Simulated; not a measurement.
## C: one change and its effect

System: C (R-3m, 4 atoms in the cell).
Method of the first run: DFT, PBEsol, PAW, plane waves, scalar-relativistic, no spin polarisation.

The structure derives from an entry of the Crystallography Open Database. Text and figures count atoms from 1; the logs count them from 0 in places.

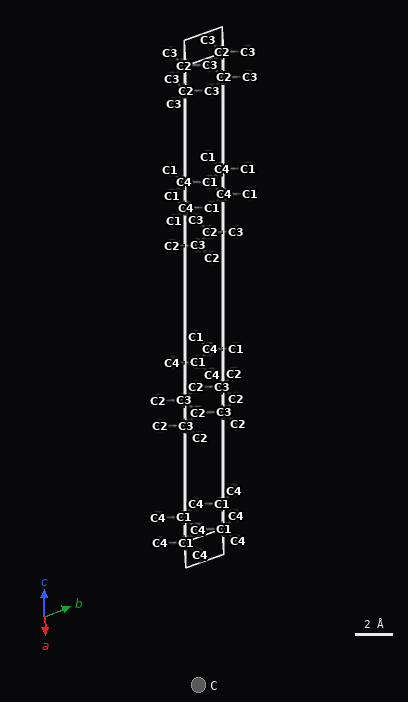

**Figure 1.** The input geometry (ball-and-stick view of the cell 3 times as large as that of the calculation, set on its symmetry axes, seen at an oblique angle; neighbours outside the cell are drawn fainter; atoms are numbered from 1 in the order of the input). An atom can appear more than once, as a periodic image. Near neighbours in the periodic cell (some may lie outside the picture): C has 3 C at 1.42 Å.

### The input, the first run
```yaml
crystal:
  lattice:
    - [1.22999946, 0.71014052, 11.15]
    - [-1.22999946, 0.71014052, 11.15]
    - [0.0, -1.42028104, 11.15]
  atoms:
    - { symbol: C, position: [0.05, 0.05, 0.05] }
    - { symbol: C, position: [0.95, 0.95, 0.95] }
    - { symbol: C, position: [0.283, 0.283, 0.283] }
    - { symbol: C, position: [0.717, 0.717, 0.717] }
hamiltonian:
  xc: pbesol
  pseudopotentials: { kind: paw }
basis:
  ecutwfc: 420
kpoints:
  mp_grid: { grid: [9, 9, 9] }
scf:
  occupations: { method: fermi_dirac, width: 0.003 }
  lower_state_search: "off"
  algorithm: density_mixing
  max_iter: 50
  mixing: {}
output:
  forces: true
  stress: true
```

Command:
```bash
dft run input.yaml --threads 2 --pin off --max-ram 5120MiB --backend cpu --events-out ev --progress --plain --runs-dir out
```

Hardware: 2 threads of Arm Neoverse V1, 24 GiB of memory available, shared host.

### Output, shortened to warnings, some set-up lines, iterations and results (the first run)
```
Basis set: ecut = 420 eV, 1117 PW (Γ), FFT grids on a1−a3, a2−a3, a3, exchange–correlation on 36×36×160 points (8 copies of the dense FFT grid, shifted against one another)
Symmetry: 12 space group operations
k-points: 85 of 729
Initial density: superposition of atomic densities (neutral atoms: chi_scale 0, normalization atom), corrected by the library's trained network
[...]
SCF iter   1: F=—  HF=-986.726767 eV  |F-HF|=—  |Δ(HF+E_count)|=         —  Δρ=2.99e-3  dr2=5.34e-3  ethr=1.77e-3  ⟨swp⟩=6.1  Hψ=6517  notcnv=0
SCF iter   2: F=—  HF=-986.728654 eV  |F-HF|=—  |Δ(HF+E_count)|=   1.89e-3  Δρ=1.46e-3  dr2=1.08e-3  ethr=3.34e-5  ⟨swp⟩=3.1  Hψ=2853  notcnv=0
SCF iter   3: F=—  HF=-986.728619 eV  |F-HF|=—  |Δ(HF+E_count)|=   3.50e-5  Δρ=7.08e-4  dr2=3.56e-4  ethr=6.75e-6  ⟨swp⟩=2.9  Hψ=2138  notcnv=0
SCF iter   4: F=—  HF=-986.728592 eV  |F-HF|=—  |Δ(HF+E_count)|=   2.63e-5  Δρ=3.86e-4  dr2=1.23e-4  ethr=2.23e-6  ⟨swp⟩=3.9  Hψ=2012  notcnv=0  defer=1
SCF iter   5: F=—  HF=-986.728594 eV  |F-HF|=—  |Δ(HF+E_count)|=   1.77e-6  Δρ=1.79e-4  dr2=9.20e-6  ethr=7.66e-7  ⟨swp⟩=3.8  Hψ=2079  notcnv=0  defer=1
SCF iter   6: F=—  HF=-986.728613 eV  |F-HF|=—  |Δ(HF+E_count)|=   1.83e-5  Δρ=6.95e-5  dr2=2.19e-6  ethr=5.75e-8  ⟨swp⟩=3.9  Hψ=2078  notcnv=0
SCF iter   7: F=—  HF=-986.728611 eV  |F-HF|=—  |Δ(HF+E_count)|=   1.10e-6  Δρ=1.98e-5  dr2=1.90e-7  ethr=1.37e-8  ⟨swp⟩=2.6  Hψ=1838  notcnv=0
SCF iter   8: F=-986.728612 eV  HF=-986.728612 eV  |F-HF|=2.47e-8  |Δ(HF+E_count)|=   2.02e-7  Δρ=2.61e-6  dr2=7.74e-9  ethr=6.25e-10  ⟨swp⟩=5.0  Hψ=3654  notcnv=0
SCF 1 converged in 8 iterations: F = -986.728612 eV  dr2 = 7.74e-9
SCF converged after 8 iterations
Free energy (F): -986.728612 eV
Harris-Foulkes:  -986.728612 eV  (|F-HF|=2.47e-8)
Internal energy: -986.728406 eV  (E = F + TS)
E sigma→0 (E₀):  -986.728509 eV
Entropy (-TS):   -0.000205 eV (-0.051 meV/atom)
Fermi energy:    2.466776 eV
--- Per-component energies (eV) ---
  E_band       = -106.720137
  E_kinetic    = 363.171767
  E_local      = -2332.199963  (includes V_loc(G=0)·N_el)
  E_nonlocal   = 109.634472
  E_hartree    = 1008.488568
  E_xc         = -190.314759
  E_vxc        = -236.517982  (∫ρ·V_xc dr)
  E_paw        = -381.908996  (= ΣΔE_a)
  E_vpaw       = -27.788768  (= ΣTr[D̂ρ^β])
  E_aug_tail   = 0.000032  (compensation charges beyond the density's cutoff)
  E_ewald      = 436.316071
  E_core_change = 0.084402  (= ΣΔE_core)
  E_smearing   = -0.000205  (= −TS)
  E_closure    = 0.000000  (closes the sum)
  Σ components = -986.728612   (vs F -986.728612, Δ=0.00e0)
--- Forces (eV/Å), atoms counted from 1 ---
  atom   1  C      0.00000000     0.00000000     0.18059834
  atom   2  C     -0.00000000    -0.00000000    -0.18059834
  atom   3  C      0.00000000     0.00000000     0.15402716
  atom   4  C     -0.00000000    -0.00000000    -0.15402716
  max |Σ_I F_I| component: 2.78e-17 eV/Å
--- Stress (GPa, compression-positive) ---
       -0.280125      -0.000000      -0.000000
       -0.000000      -0.280125      -0.000000
       -0.000000      -0.000000       0.231952
  P = ⅓ Tr σ = -0.1094 GPa (-1.094 kbar)
```

For the second run the input was changed thus:
```diff
-  occupations: { method: fermi_dirac, width: 0.003 }
+  occupations: { method: fermi_dirac, width: 0.0005 }
```

What does this change do to the results?

The free energy of the second run is 0.04 meV per atom higher, which measures how much it depends on this numerical setting. The SCF takes 10 iterations against 8.

### Output, shortened to warnings, some set-up lines, iterations and results (the second run)
```
Basis set: ecut = 420 eV, 1117 PW (Γ), FFT grids on a1−a3, a2−a3, a3, exchange–correlation on 36×36×160 points (8 copies of the dense FFT grid, shifted against one another)
Symmetry: 12 space group operations
k-points: 85 of 729
Initial density: superposition of atomic densities (neutral atoms: chi_scale 0, normalization atom), corrected by the library's trained network
[...]
SCF iter   1: F=—  HF=-986.726637 eV  |F-HF|=—  |Δ(HF+E_count)|=         —  Δρ=2.99e-3  dr2=5.34e-3  ethr=1.77e-3  ⟨swp⟩=6.1  Hψ=6523  notcnv=0
SCF iter   2: F=—  HF=-986.727783 eV  |F-HF|=—  |Δ(HF+E_count)|=   1.15e-3  Δρ=1.61e-3  dr2=1.44e-3  ethr=3.33e-5  ⟨swp⟩=3.0  Hψ=2855  notcnv=0
SCF iter   3: F=—  HF=-986.728210 eV  |F-HF|=—  |Δ(HF+E_count)|=   4.27e-4  Δρ=9.81e-4  dr2=7.50e-4  ethr=9.02e-6  ⟨swp⟩=2.9  Hψ=1997  notcnv=0
SCF iter   4: F=—  HF=-986.728269 eV  |F-HF|=—  |Δ(HF+E_count)|=   5.86e-5  Δρ=8.70e-4  dr2=5.07e-4  ethr=4.68e-6  ⟨swp⟩=3.2  Hψ=1613  notcnv=0
SCF iter   5: F=—  HF=-986.728344 eV  |F-HF|=—  |Δ(HF+E_count)|=   7.46e-5  Δρ=7.12e-4  dr2=1.96e-4  ethr=3.17e-6  ⟨swp⟩=3.6  Hψ=1857  notcnv=0
SCF iter   6: F=—  HF=-986.728449 eV  |F-HF|=—  |Δ(HF+E_count)|=   1.06e-4  Δρ=5.80e-4  dr2=1.66e-4  ethr=1.23e-6  ⟨swp⟩=3.5  Hψ=1679  notcnv=0
SCF iter   7: F=—  HF=-986.728424 eV  |F-HF|=—  |Δ(HF+E_count)|=   2.53e-5  Δρ=3.36e-4  dr2=4.71e-5  ethr=1.03e-6  ⟨swp⟩=3.3  Hψ=1989  notcnv=0
SCF iter   8: F=—  HF=-986.728426 eV  |F-HF|=—  |Δ(HF+E_count)|=   1.54e-6  Δρ=1.34e-4  dr2=7.60e-6  ethr=2.94e-7  ⟨swp⟩=3.8  Hψ=2172  notcnv=0
SCF iter   9: F=—  HF=-986.728437 eV  |F-HF|=—  |Δ(HF+E_count)|=   1.13e-5  Δρ=5.76e-5  dr2=1.26e-6  ethr=4.75e-8  ⟨swp⟩=3.7  Hψ=2189  notcnv=0
SCF iter  10: F=-986.728441 eV  HF=-986.728440 eV  |F-HF|=7.61e-7  |Δ(HF+E_count)|=   2.85e-6  Δρ=1.34e-5  dr2=6.61e-8  ethr=6.25e-10  ⟨swp⟩=3.1  Hψ=5024  notcnv=0
SCF 1 converged in 10 iterations: F = -986.728441 eV  dr2 = 6.61e-8
SCF converged after 10 iterations
Free energy (F): -986.728441 eV
Harris-Foulkes:  -986.728440 eV  (|F-HF|=7.61e-7)
Internal energy: -986.728406 eV  (E = F + TS)
E sigma→0 (E₀):  -986.728423 eV
Entropy (-TS):   -0.000034 eV (-0.009 meV/atom)
Fermi energy:    2.466492 eV
--- Per-component energies (eV) ---
  E_band       = -106.725723
  E_kinetic    = 363.172266
  E_local      = -2332.202664  (includes V_loc(G=0)·N_el)
  E_nonlocal   = 109.634673
  E_hartree    = 1008.490709
  E_xc         = -190.314847
  E_vxc        = -236.518093  (∫ρ·V_xc dr)
  E_paw        = -381.909047  (= ΣΔE_a)
  E_vpaw       = -27.788854  (= ΣTr[D̂ρ^β])
  E_aug_tail   = 0.000032  (compensation charges beyond the density's cutoff)
  E_ewald      = 436.316071
  E_core_change = 0.084402  (= ΣΔE_core)
  E_smearing   = -0.000034  (= −TS)
  E_closure    = -0.000000  (closes the sum)
  Σ components = -986.728441   (vs F -986.728441, Δ=0.00e0)
--- Forces (eV/Å), atoms counted from 1 ---
  atom   1  C      0.00000000     0.00000000     0.18057339
  atom   2  C     -0.00000000    -0.00000000    -0.18057339
  atom   3  C      0.00000000     0.00000000     0.15401442
  atom   4  C     -0.00000000    -0.00000000    -0.15401442
  max |Σ_I F_I| component: 5.55e-17 eV/Å
--- Stress (GPa, compression-positive) ---
       -0.280711      -0.000000      -0.000000
       -0.000000      -0.280711      -0.000000
       -0.000000      -0.000000       0.231941
  P = ⅓ Tr σ = -0.1098 GPa (-1.098 kbar)
```

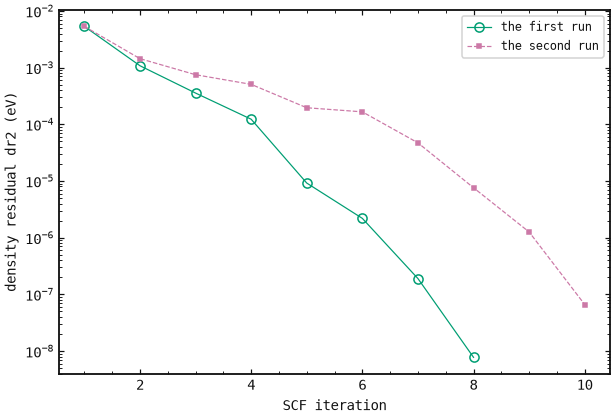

**Figure 2.** Convergence of the two runs: density residual dr2 against the SCF iteration. The first run takes 8 iterations in all, and the second run takes 10.

### The two runs side by side

| quantity | the first run | the second run |
| --- | --- | --- |
| outcome | converged | converged |
| free energy per atom (eV) | −246.6822 | −246.6821 |
| pressure (GPa) | −0.11 | −0.11 |
| largest force (eV/Å) | 0.181 | 0.181 |
| SCF iterations | 8 | 10 |
| irreducible k-points | 85 | 85 |
| plane waves at Γ | 1117 | 1117 |
| wall time (shared host) | 2.2 s | 2.5 s |
